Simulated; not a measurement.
A structure file:

```cif
data_structure
_symmetry_space_group_name_H-M 'P 1'
_symmetry_Int_Tables_number 1
_cell_length_a 4.5485
_cell_length_b 4.5485
_cell_length_c 4.5485
_cell_angle_alpha 90.000
_cell_angle_beta 90.000
_cell_angle_gamma 90.000
_cell_volume 94.10
loop_
_atom_site_label
_atom_site_type_symbol
_atom_site_fract_x
_atom_site_fract_y
_atom_site_fract_z
_atom_site_occupancy
Ga1 Ga 0.00000 0.00000 0.00000 1
N1 N 0.25000 0.25000 0.25000 1
Ga2 Ga 0.00000 0.50000 0.50000 1
N2 N 0.25000 0.75000 0.75000 1
Ga3 Ga 0.50000 0.00000 0.50000 1
N3 N 0.75000 0.25000 0.75000 1
Ga4 Ga 0.50000 0.50000 0.00000 1
N4 N 0.75000 0.75000 0.25000 1
```

Question: What does this file describe?

Answer: The formula is GaN. The lattice is face-centred cubic and the space group F-43m (No. 216). The structure is of the kind named zinc blende (sphalerite type). Counting shared atoms by their share gives 4 Ga, 4 N, or 8 atoms. The Ga atoms are each bonded to four N in a tetrahedral arrangement at 1.97 Å. Each N atom is coordinated by four Ga in a tetrahedral arrangement at 1.97 Å. The bonds build a three-dimensional framework.

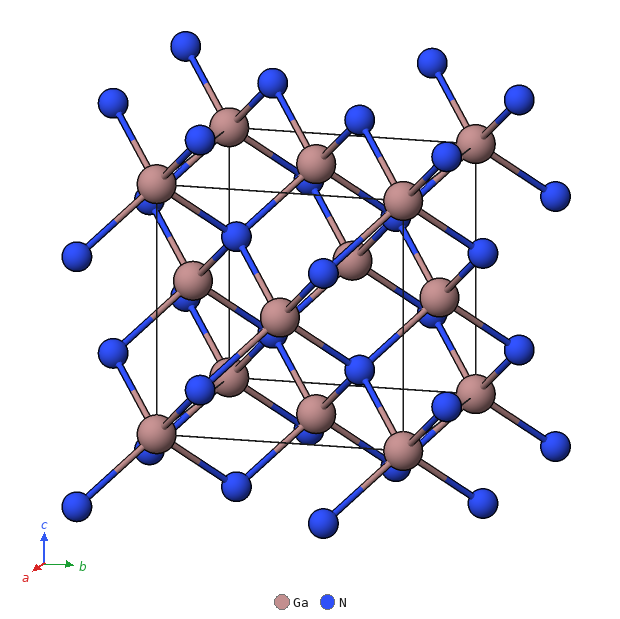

We look at a ball-and-stick model of the crystal slightly off an axis. The wireframe shows the conventional unit cell. The bonded neighbours beyond the faces are included. Colours: gallium pink, nitrogen blue.

Origin of the cell: a structure listed in the Materials Project. Earlier steps of the study, as a rule a relaxation of our own, may have changed the cell and positions, so they can lie some per cent off the listed ones. A calculation with the program used it as input.
